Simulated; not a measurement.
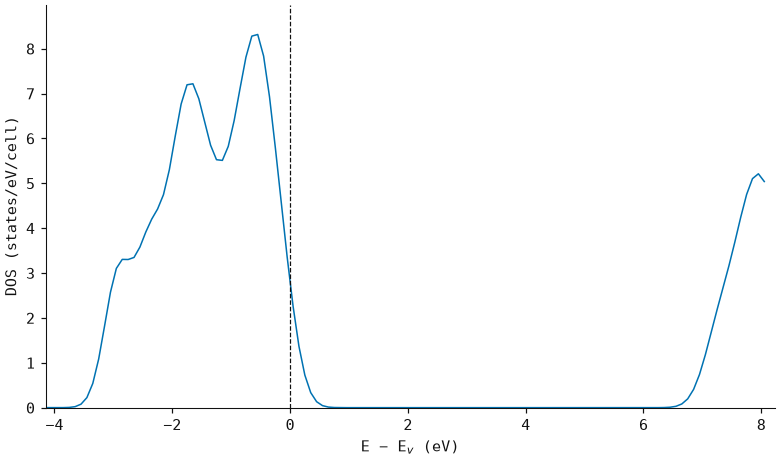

Density of states. Energies are counted from the top of the valence band. The DOS curve is built from the levels of the k mesh with Gaussians 0.55 eV wide, which also blur the band edges; ripples of that width can come from the mesh.

Calculation on ScF3, space group Pm-3m, 4 atoms in the cell; cubic a = 4.012 Å.

Level of theory: r2SCAN, all-electron LAPW, no spin polarisation, no spin-orbit coupling, 7×7×7 k mesh, Fermi-Dirac smearing of 0.05 eV.

> Metal or insulator, going by the density of states?

There is a gap; over the k points computed it is 7.06 eV (indirect; the smallest direct gap on the k mesh is 7.58 eV).

LDA, GGA and most meta-GGA functionals understate gaps.

Cost: a run of the r2SCAN band structure behind this (4 atoms in its input) took 14 s (wall time) on 2 threads of Arm Neoverse V1, with a peak memory of 0.36 GiB. The host was shared, so the time is rough. The program was a development build.
